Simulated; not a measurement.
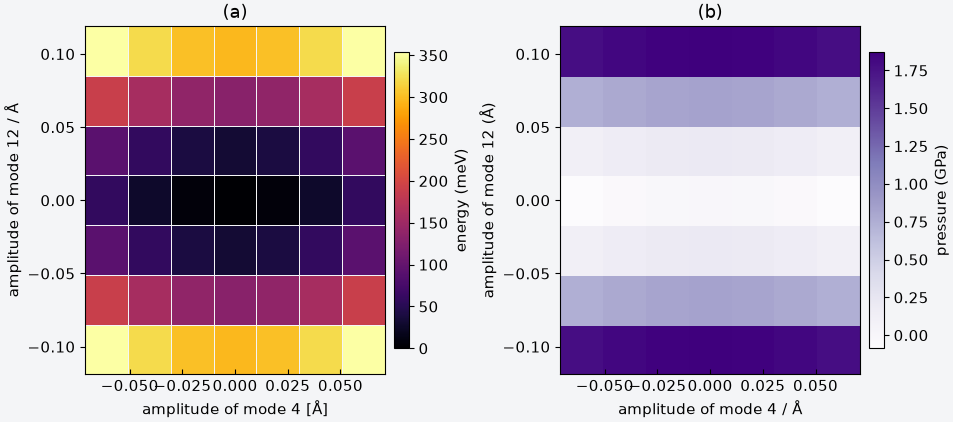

SiC (F-43m, No. 216; 4 atoms in the cell). The energy is mapped over two normal modes frozen in (zone-centre modes of the 4-atom cell of this scan, which folds in the wave vector (0, 1/2, 1/2) of the primitive cell). The first coordinate is: amplitude of mode 4 (360 cm⁻¹), largest displacement; the second: amplitude of mode 12 (804 cm⁻¹), largest displacement. Nothing is relaxed (the cell and all other modes fixed). The grid has 7 × 7 points; 16 points were computed and 33 follow by symmetry. Points are written as (first, second). All energies are given in meV per cell relative to the lowest grid point. Theory: DFT PBE, scalar-relativistic, plane waves, PAW. Settings: cutoff 520 eV, k-mesh 10×10×6 in the order of the run's cell vectors, gaussian smearing 0.05 eV, no spin polarisation.

Panel (a) is the energy and panel (b) the computed pressure on the same grid.

Drawn: one coloured cell a grid point.

Question: How does the pressure vary over the map, and what is it at the lowest grid point?

Answer: It runs from −0.09 GPa at (−0.061 Å, 0.000 Å) to 1.87 GPa at (0.000 Å, −0.102 Å). At the lowest grid point, (0.000 Å, 0.000 Å), it is 0.00 GPa.

PAW datasets: the set soft_1.

Cost: the run behind this (4 atoms in its input) took 6.1 min (wall time) on one thread of Arm Neoverse N1. Command: `dft run input.yaml --threads 1 --pin off --max-ram 2048MiB --backend cpu --events-out ev --progress --plain --runs-dir out`. The host was shared, so the time is rough. The program was a development build.
